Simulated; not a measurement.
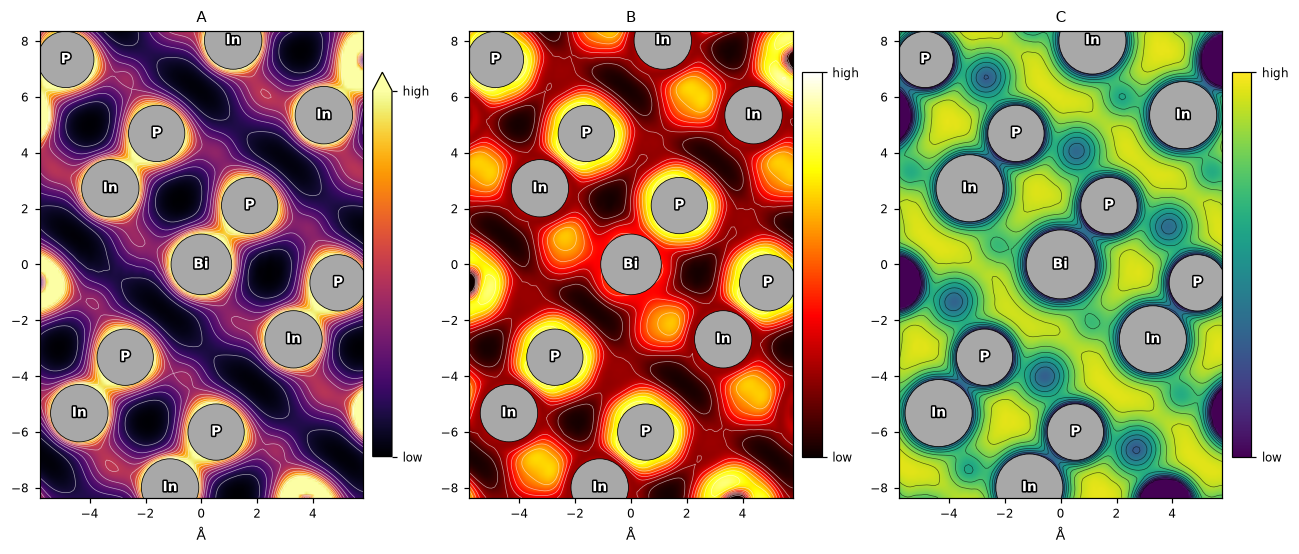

In₂₃BiP₂₄ (cell charge +1, with a compensating background) (cell with a defect): 3 fields on the (101̄) plane of the calculation cell, with unlabelled colour scales. Grey discs cover the atomic cores.

Spin-polarised.

All numbers below come from DFT PBE, scalar-relativistic, plane waves, PAW.

```cif
data_structure
_symmetry_space_group_name_H-M 'P 1'
_symmetry_Int_Tables_number 1
_cell_length_a 10.8835
_cell_length_b 10.8835
_cell_length_c 10.8835
_cell_angle_alpha 84.042
_cell_angle_beta 84.042
_cell_angle_gamma 84.042
_cell_volume 1269.62
loop_
_atom_site_label
_atom_site_type_symbol
_atom_site_fract_x
_atom_site_fract_y
_atom_site_fract_z
_atom_site_occupancy
Bi1 Bi 0.33277 0.49943 0.66610 1
In1 In 0.66669 0.83336 0.00002 1
In2 In 0.50468 0.66820 0.33101 1
In3 In 0.50153 0.16434 0.83802 1
In4 In 0.33335 0.00030 0.16702 1
In5 In 0.67092 0.33332 0.49702 1
In6 In 0.99767 0.67135 0.83487 1
In7 In 0.83369 0.50002 0.16697 1
In8 In 0.16368 0.83758 0.49998 1
In9 In 0.83363 0.00036 0.66668 1
In10 In 0.16665 0.33035 0.00425 1
In11 In 0.00006 0.16673 0.33340 1
In12 In 0.16362 0.49836 0.33002 1
In13 In 0.50110 0.83756 0.66420 1
In14 In 0.33087 0.66777 0.00422 1
In15 In 0.33169 0.16335 0.49695 1
In16 In 0.16660 0.00055 0.83367 1
In17 In 0.50034 0.33327 0.16722 1
In18 In 0.83388 0.66700 0.49994 1
In19 In 0.67089 0.49754 0.83444 1
In20 In 0.99922 0.83407 0.16695 1
In21 In 0.66741 0.00028 0.33255 1
In22 In 0.99668 0.33029 0.66503 1
In23 In 0.83362 0.16589 0.00074 1
P1 P 0.46445 0.63112 0.79778 1
P2 P 0.79130 0.95797 0.12464 1
P3 P 0.62610 0.79222 0.45809 1
P4 P 0.62556 0.29142 0.95944 1
P5 P 0.45914 0.12472 0.29061 1
P6 P 0.79117 0.45895 0.62416 1
P7 P 0.12475 0.79277 0.95889 1
P8 P 0.95728 0.62581 0.29139 1
P9 P 0.29082 0.95783 0.62561 1
P10 P 0.95805 0.12395 0.79248 1
P11 P 0.29228 0.45749 0.12450 1
P12 P 0.12515 0.29182 0.45848 1
P13 P 0.28951 0.63163 0.44686 1
P14 P 0.62596 0.95803 0.79172 1
P15 P 0.45839 0.79263 0.12469 1
P16 P 0.46496 0.28019 0.62284 1
P17 P 0.29171 0.12438 0.95846 1
P18 P 0.62512 0.45838 0.29105 1
P19 P 0.95772 0.79179 0.62504 1
P20 P 0.79136 0.62506 0.95929 1
P21 P 0.12474 0.95911 0.29057 1
P22 P 0.79244 0.12390 0.45807 1
P23 P 0.11352 0.45618 0.79830 1
P24 P 0.95724 0.29141 0.12578 1
```

Q: The panels show electron localisation function, electrostatic potential energy of an electron and valence pseudo-density in some order. Assign them.

A: Panel A: valence pseudo-density. Panel B: electron localisation function. Panel C: electrostatic potential energy of an electron (low next to the atoms, rising into the space between them). From the grid: In–P (2.57 Å): the density is about 0.43 e/Å³ at the midpoint; the ELF peaks at about 0.90 in the valence shell of P, 0.9 Å from its nucleus, and is about 0.55 at the midpoint. Bi–P (2.73 Å): ρ is about 0.4 e/Å³ halfway; the ELF peaks at about 0.85 in the valence shell of P, 0.9 Å from its nucleus, and is about 0.55 at the midpoint.

Timing: a run of the PBE relaxation behind this (48 atoms in its input) needed 37 min (wall time) on 4 threads of Arm Neoverse N1, with a peak memory of 6.8 GiB. Launch command: `dft run input.yaml --threads 4 --pin off --max-ram 8192MiB --backend cpu --events-out ev --progress --plain --runs-dir out`. The host was shared with other jobs. The program was a development build.
